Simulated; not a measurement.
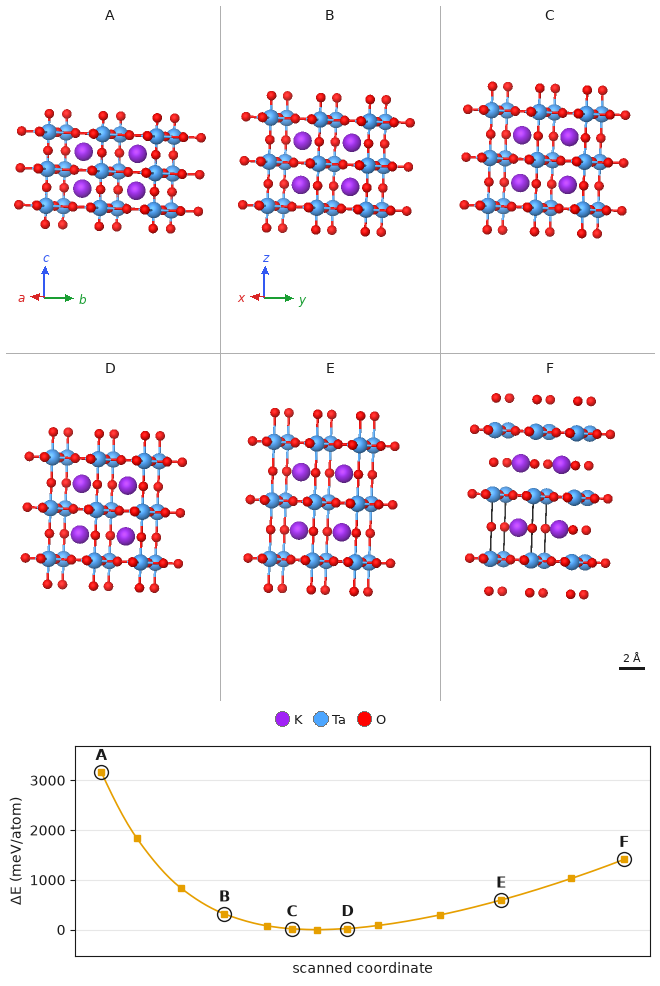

A scan of a crystal of KTaO3 (Pm-3m) along one coordinate. x, y and z are the Cartesian axes of the input. The picture is a ball-and-stick view of the cell of the calculation, repeated 1 × 2 × 2 with one cell outlined, seen along the a axis, with a slight tilt.

Theory: DFT PBE, scalar-relativistic, plane waves, PAW. (plane-wave cutoff 420 eV; k-point mesh 8 × 8 × 8; occupations gaussian; smearing width 0.05 eV; no spin polarisation). Energies (free energies at the smearing named) are counted from the cell as listed in its source, which wasn't relaxed.

> What is being scanned?

The ratio of the cell's length along z to its lengths across, counted as 1 for the reference, is changed at fixed volume (a tetragonal or Bain path), with the atoms kept at their fractional coordinates. In the frames the relative ratio is 0.65 (A), 0.85 (B), 0.96 (C), 1.05 (D), 1.30 (E), 1.50 (F). Of the computed points the lowest is at the relative ratio 1.00, 0 meV/atom. The end points stand at 3158 meV/atom (0.65) and 1411 meV/atom (1.50). The unrelaxed reference is under a pressure of 5.4 GPa. The distortion takes the space group from Pm-3m to P4/mmm. At the relative ratio 1.50 the cell of the drawing goes a 3.988 → 3.484 Å, b 3.988 → 3.484 Å, c 3.988 → 5.226 Å. The band gap on the mesh, 2.22 eV in the reference, closes at 0.65.

Cost: 13 of the runs behind this (PBE single point; inputs of 5 atoms) took 3.7 to 10 s of wall time each (median 7.2 s), on one thread of Arm Neoverse V1. Launch command: `dft run input.yaml --threads 1 --pin off --max-ram 2560MiB --backend cpu --events-out ev --progress --plain --runs-dir out`. The hosts were shared, so the times are rough. The program was a development build.
